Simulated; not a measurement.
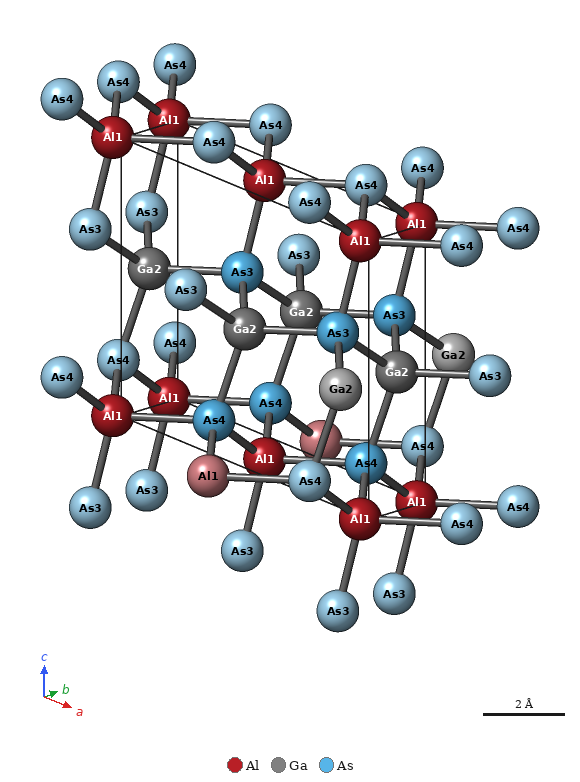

*The structure as given in the input (ball-and-stick view of the cell 2 times as large as that of the calculation, set on its symmetry axes, seen slightly off an axis; neighbours outside the cell are drawn fainter; atoms are numbered from 1 in the order of the input). An atom can appear more than once, as a periodic image.*

Near neighbours in the periodic cell (some may lie outside the picture): Al has 4 As at 2.39 to 2.68 Å; Ga has 4 As at 2.46 Å; As has 1 Al at 2.39 Å and 3 Ga at 2.46 Å; As has 3 Al at 2.39 to 2.68 Å and 1 Ga at 2.46 Å.

**Single-point calculation of AlGaAs$_{2}$**

AlGaAs$_{2}$ (Cm, 4 atoms in the cell), computed with DFT, PBEsol, plane waves, PAW, no spin polarisation.

The structure derives from a Materials Project entry. Some settings of this run were made unusual or wrong on purpose. Figures and captions count atoms from 1; the log counts them from 0 in places.

**Input file**
```yaml
crystal:
  lattice:
    - [2.0056614335, 1.1579691685, 6.5458783057]
    - [-2.0056614335, 1.1579691685, 6.5458783057]
    - [0.0, -2.3159383371, 6.5458783057]
  atoms:
    - { symbol: Al, position: [1.0341099557, 1.0341099557, 0.9423823254] }
    - { symbol: Ga, position: [0.50012895, 0.50012895, 0.50012895] }
    - { symbol: As, position: [0.12484424, 0.12484424, 0.12484424] }
    - { symbol: As, position: [0.62526893, 0.62526893, 0.62526893] }
basis:
  ecutwfc: 420
kpoints:
  mp_grid: { grid: [12, 11, 13] }
hamiltonian:
  xc: pbesol
scf:
  occupations: { method: gaussian, width: 0.05 }
  max_iter: 75
output:
  forces: true
  eigenvalues: true
  stress: true
```

Run on 2 threads of Arm Neoverse V1, 24 GiB of memory available, shared host.

Run as:
```bash
dft run input.yaml --threads 2 --pin off --max-ram 5120MiB --backend cpu --events-out ev --progress --plain --runs-dir out
```

**The program's output**
```
Warning: crystal.symmetry: narrowed to the stabiliser of the k-point mesh — unitary ops 2 → 1; excluded 1 operation that carries a point of the 12×11×13 mesh (shift [0, 0, 0]) off the mesh (the run samples exactly the mesh kpoints.mp_grid names, as under crystal.symmetry.detect: false, and its converged state has the mesh's symmetry, not the crystal's; ε∞, the Born charges and the force constants of a linear response (`dielectric:` by the response, `phonons.method: dfpt`) are averaged over those of the crystal's operations that the state keeps within a tolerance, where `mesh_tensors`, `unaveraged_element` or `gamma_mean_max_change_ev_ang2` stands beside them; a row that `dielectric.field_direction` solves alone is averaged likewise, with nothing beside; a Γ-centred mesh of equal divisions is mapped onto itself by every operation and keeps the whole group, as does a half-shifted one under kpoints.further_shifts: images)
basis.fft_grid_basis auto: the FFT boxes are laid along the combinations [[1, 0, -1], [0, 1, -1], [0, 0, 1]] of the cell's own vectors, 4.011, 4.011 and 6.943 Å long. The dense box has 27×27×48 points. Along the cell's own vectors, as sized, it would have 48×48×48, 3.16 times as many. basis.fft_grid_basis: typed keeps the cell's own vectors: state it where this run's energies or levels are differenced outside the engine with another run's, or held beside a run that keeps those vectors.
Engine: dft, aarch64-unknown-linux-gnu
Pseudopotentials: kind: paw
Pseudopotential: Al, paw, valence charge 3, recommended cutoff 420 eV (normal), Al.paw
Pseudopotential: Ga, paw, valence charge 13, recommended cutoff 420 eV (normal), Ga.paw
Pseudopotential: As, paw, valence charge 15, recommended cutoff 420 eV (normal), As.paw
Functional definition: PBEsol
  exchange = pbesol_x
  correlation = pbesol_c
Crystal: 4 atoms, lattice volume = 91.217 Å³
Basis set: ecut = 420 eV, 1779 PW (Γ), FFT grids on a1−a3, a2−a3, a3, exchange–correlation on 54×54×96 points (8 copies of the dense FFT grid, shifted against one another)
Bands: 28, of which v1, the nominal top of the filled ones, is band 23 counted from 1 (22 counted from 0)
Symmetry: 1 space group operations
k-points: 859 of 1716 (time reversal used)
Non-local potential: Al, projectors of the file, l = 0: 2, l = 1: 2, l = 2: 1
Non-local potential: Ga, projectors of the file, l = 0: 2, l = 1: 2, l = 2: 3, l = 3: 1
Non-local potential: As, projectors of the file, l = 0: 2, l = 1: 2, l = 2: 3, l = 3: 1
PAW form: soft (Blöchl's): semilocal exchange-correlation on the pseudo side does not see the compensation charge
PAW frozen core: Al, regenerated for the run's functional, and the local potential with it (the file was generated under x = pbe(κ = 0.804, μ = 0.2195149727645171), c = pbe(β = 0.06672455060314922))
PAW frozen core: Ga, regenerated for the run's functional, and the local potential with it (the file was generated under x = pbe(κ = 0.804, μ = 0.2195149727645171), c = pbe(β = 0.06672455060314922))
PAW frozen core: As, regenerated for the run's functional, and the local potential with it (the file was generated under x = pbe(κ = 0.804, μ = 0.2195149727645171), c = pbe(β = 0.06672455060314922))
PAW one-centre angular grid: Al, 110 points (default); XC on 64 Gauss nodes
PAW one-centre angular grid: Ga, 590 points (default); XC on 64 Gauss nodes
PAW one-centre angular grid: As, 590 points (default); XC on 64 Gauss nodes
Initial density: superposition of atomic densities (neutral atoms: chi_scale 0, normalization atom), corrected by the library's trained network
Initial wavefunctions: pseudopotential atomic-orbital guess
Functional: x = pbesol(κ = 0.804, μ = 0.12345679012345678), c = pbesol(β = 0.046)
SCF iter   1: F=—  HF=-13895.107243 eV  |F-HF|=—  |Δ(HF+E_count)|=         —  Δρ=2.95e-3  dr2=1.42e-2  ethr=1.77e-3  ⟨swp⟩=6.1  Hψ=105471  notcnv=0
preconditioner: auto → Resta (q_TF=auto, 2.434 Å⁻¹)  ε∞=3.5  [insulator: Δε(μ)=0.335 eV  Ē_g=12.484 eV  σ=0.050 eV  W_gap=1.00  n_scr=28 (ndim 8)  ℏωp=19.8 eV  f_vac=0.037  D(μ)=0.00/eV (n_scr^D=0)  ε∞_Penn≈3.5]
SCF iter   2: F=—  HF=-13895.102321 eV  |F-HF|=—  |Δ(HF+E_count)|=   4.92e-3  Δρ=1.60e-3  dr2=3.74e-3  ethr=3.09e-5  ⟨swp⟩=2.2  Hψ=50825  notcnv=0  defer=140
SCF iter   3: F=—  HF=-13895.101816 eV  |F-HF|=—  |Δ(HF+E_count)|=   5.05e-4  Δρ=5.54e-4  dr2=4.21e-4  ethr=8.13e-6  ⟨swp⟩=2.0  Hψ=34161  notcnv=0  defer=140
SCF iter   4: F=—  HF=-13895.101807 eV  |F-HF|=—  |Δ(HF+E_count)|=   9.21e-6  Δρ=2.33e-4  dr2=6.94e-5  ethr=9.14e-7  ⟨swp⟩=2.0  Hψ=34361  notcnv=0  defer=140
SCF iter   5: F=—  HF=-13895.101790 eV  |F-HF|=—  |Δ(HF+E_count)|=   1.69e-5  Δρ=1.07e-4  dr2=9.35e-6  ethr=1.51e-7  ⟨swp⟩=2.0  Hψ=34254  notcnv=0  defer=140
SCF iter   6: F=—  HF=-13895.101802 eV  |F-HF|=—  |Δ(HF+E_count)|=   1.13e-5  Δρ=1.78e-5  dr2=2.84e-7  ethr=2.03e-8  ⟨swp⟩=2.0  Hψ=34364  notcnv=0  defer=142
SCF iter   7: F=-13895.101802 eV  HF=-13895.101802 eV  |F-HF|=6.98e-9  |Δ(HF+E_count)|=   3.66e-7  Δρ=5.05e-6  dr2=2.77e-8  ethr=2.17e-10  ⟨swp⟩=8.3  Hψ=112854  notcnv=0
SCF 1 converged in 7 iterations: F = -13895.101802 eV  dr2 = 2.77e-8
  greatest PAW one-centre occupation: 0.999 electrons in one spin orbital (limit 2), on the As atom at site 2 (counted from 0), in its partial waves of l = 2
SCF converged after 7 iterations
Free energy (F): -13895.101802 eV
Harris-Foulkes:  -13895.101802 eV  (|F-HF|=6.98e-9)
Internal energy: -13895.101802 eV  (E = F + TS)
E sigma→0 (E₀):  -13895.101802 eV
Fermi energy:    7.615726 eV
--- Per-component energies (eV) ---
  E_band       = -596.456195
  E_kinetic    = 345.915989
  E_local      = -6402.670931  (includes V_loc(G=0)·N_el)
  E_nonlocal   = -899.704581
  E_hartree    = 3279.918726
  E_xc         = -265.070396
  E_vxc        = -245.555600  (∫ρ·V_xc dr)
  E_paw        = -5991.189495  (= ΣΔE_a)
  E_vpaw       = 45.728615  (= ΣTr[D̂ρ^β])
  E_aug_tail   = -0.000128  (compensation charges beyond the density's cutoff)
  E_ewald      = -3965.115960
  E_core_change = 2.814974  (= ΣΔE_core)
  E_smearing   = -0.000000  (= −TS)
  E_closure    = -0.000000  (closes the sum)
  Σ components = -13895.101802   (vs F -13895.101802, Δ=0.00e0)
--- Forces (eV/Å), atoms counted from 1 ---
  atom   1  Al    -0.00001716    -1.33990185    -0.61153052
  atom   2  Ga     0.00005187    -0.03284607     0.14019625
  atom   3  As    -0.00003386     0.06730213     0.46084919
  atom   4  As    -0.00000087     1.30544766     0.01047376
  max |Σ_I F_I| component: 1.13e-5 eV/Å
--- Stress (GPa, compression-positive) ---
        1.798935       0.000046       0.000289
        0.000046      -1.873086      -1.194735
        0.000289      -1.194736       1.327875
  P = ⅓ Tr σ = 0.4179 GPa (4.179 kbar)
--- Band table (eV; the first three rows and the last of 859) ---
  k-point 0: bands = ["-27.8970", "-27.8959", "-27.8767", "-27.8716", "-27.8708", "-27.5732", "-27.5672", "-27.5464", "-27.5317", "-27.5308", "-7.6195", "-7.5750", "-7.5746", "-7.5117", "-7.5048", "-5.2622", "-3.5838", "0.8619", "5.8517", "6.2728", "6.8700", "6.9089", "7.4354", "7.7961", "9.0257", "10.9461", "10.9735", "11.0824"]
  k-point 1: bands = ["-27.8969", "-27.8959", "-27.8767", "-27.8716", "-27.8708", "-27.5732", "-27.5672", "-27.5465", "-27.5316", "-27.5308", "-7.6203", "-7.5758", "-7.5735", "-7.5116", "-7.5057", "-5.2036", "-3.5507", "0.9087", "5.6506", "5.7880", "6.5529", "6.7680", "6.9341", "8.4791", "9.4849", "10.8882", "11.1806", "11.2391"]
  k-point 2: bands = ["-27.8967", "-27.8959", "-27.8767", "-27.8716", "-27.8708", "-27.5731", "-27.5672", "-27.5465", "-27.5314", "-27.5307", "-7.6239", "-7.5776", "-7.5693", "-7.5112", "-7.5081", "-5.0312", "-3.4582", "1.0359", "4.6363", "5.5830", "5.6260", "6.4295", "6.5532", "9.2223", "9.9052", "10.7401", "11.5005", "11.6922"]
  k-point 858: bands = ["-27.8959", "-27.8957", "-27.8765", "-27.8716", "-27.8708", "-27.5728", "-27.5672", "-27.5469", "-27.5305", "-27.5304", "-7.6543", "-7.5716", "-7.5527", "-7.5172", "-7.5056", "-3.7391", "-3.0965", "0.5652", "1.8666", "4.4940", "4.8163", "5.7281", "5.9232", "8.2745", "8.6710", "9.3896", "11.4345", "11.7289"]
```

**What the run reported**

```tsv
quantity	value
outcome	converged
space group (tolerance 0.01 Å)	Cm (8)
electrons treated	46
free energy	−13895.1018 eV
Fermi energy	7.616 eV
gap on the k-point mesh	0.36 eV
pressure	0.42 GPa
largest force (length of the vector)	1.473 eV/Å
wall time	94 s (CPU time 3.1 min)
peak memory	1.7 GiB
```

**Notes**

This input holds a deliberate fault: a mesh that breaks the symmetry (`kpoints.mp_grid.grid`). It hardly changed the energy here: the run converged to that of the sound run within 1 meV per atom. The program warns: the k-point mesh lowers the symmetry that the run can use.
